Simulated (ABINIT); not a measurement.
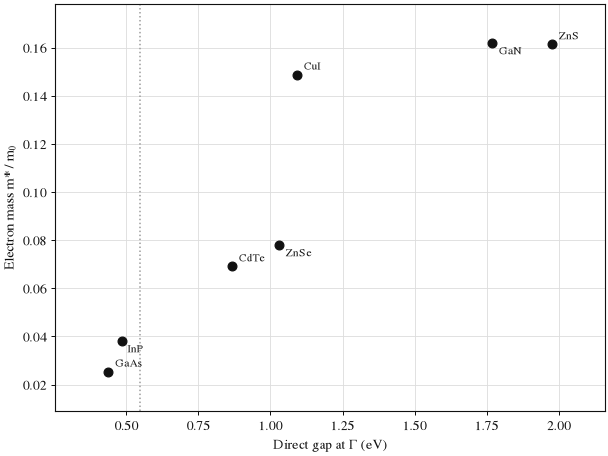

Electron mass at the conduction-band bottom at Γ (harmonic mean of the principal masses, from density-functional perturbation theory in ABINIT) against the direct gap on the same cell, functional and potentials, for zincblende compounds. No spin polarisation, no spin-orbit coupling; potentials: PseudoDojo NC SR LDA v0.4.1 standard, PseudoDojo NC SR PBE v0.4 stringent, PseudoDojo NC SR PBE v0.4.1 standard and PseudoDojo NC SR PBEsol v0.4.1 standard.

| compound | functional | a (Å) | gap at Γ (eV) | m*/m0 |
| --- | --- | --- | --- | --- |
| GaAs | PBEsol | 5.654 | 0.438 | 0.0254 |
| InP | LDA | 5.861 | 0.484 | 0.038 |
| CdTe | PBE | 6.410 | 0.867 | 0.069 |
| ZnSe | LDA | 5.668 | 1.028 | 0.078 |
| CuI | PBE | 6.063 | 1.093 | 0.149 |
| GaN | LDA | 4.507 | 1.769 | 0.162 |
| ZnS | PBEsol | 5.404 | 1.975 | 0.161 |

**CdSe (PBE, a = 6.141 Å) has a gap of 0.547 eV (dotted line). Estimate its electron mass.**

The two-band k·p rule m0/m* = 1 + Ep/Eg turns each pair into an energy Ep: GaAs 16.8, InP 12.2, CdTe 11.7, ZnSe 12.2, CuI 6.3, GaN 9.2 and ZnS 10.3 eV, with a median of 11.7 eV. Ep varies from compound to compound, so the gap fixes the mass only roughly. With the median, m*/m0 = 1/(1 + 11.7/0.547) = 0.045. The run gives 0.055 (Ep = 9.3 eV), so the estimate is 19 % low.

This Ep is only what the two-band rule gives at this level of theory; tabulated Kane energies are larger. An understated gap makes such a mass too light. Spin-orbit coupling is left out, which matters for I, Te, In, Se and As. The usual form of CdSe is wurtzite, though both occur. The usual form of GaN is wurtzite.

Time and hardware: 16 timed runs behind this (inputs of 2 atoms) needed 9 s to 5.7 min of wall time each (median 53 s), on 1 to 4 threads or MPI ranks of various AMD EPYC, Arm Neoverse and Intel Xeon processors. Among them: LDA single point (3 runs), 9 to 16 s each; PBE single point (3 runs), 35 s to 2 min each. Launch command of the longest: `abinit run.abi > log 2>&1`. The times give a sense of scale, and aren't a controlled comparison. The hosts were shared with other jobs, which can slow a run.
